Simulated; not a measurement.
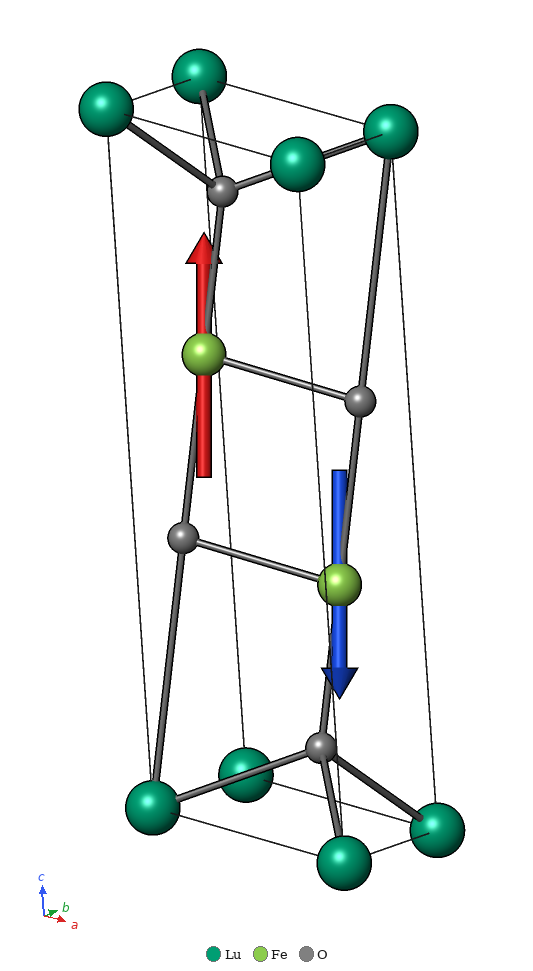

View slightly off an axis, drawn as a ball-and-stick model. The edges of the cell (the run's own, in a reduced setting) are marked. Arrows are the site magnetic moments above 0.25 μB (those induced on non-metal atoms are left out); longer means larger, and red and blue are up and down (without spin-orbit coupling the axis itself is arbitrary).

This is one of several states within 2 meV/atom of each other for LuFe₂O₄. Computed with DFT, PAW plane waves, r2SCAN+U. Settings: plane-wave cutoff 500 eV, k-points about 0.35 Å⁻¹ apart, Fermi-Dirac smearing of 0.1 eV, U_eff = 6.69 eV on Fe d, collinear spins.

Q: Describe the spin arrangement.

A: Ferrimagnetic (within this cell). Site moments: 1 Fe +4.0 μB and 1 Fe −3.4 μB. The net spin moment of the whole cell is 1.0 μB, including what lies between the atoms and on sites without an arrow.

The structure is a structure as deposited in the Crystallography Open Database, scaled to 102.2 % of the listed volume; no relaxation was done. It went into a calculation with the program.

The run behind this (7 atoms in its input) took 4.5 min on one thread (processor not recorded). The program was a development build.
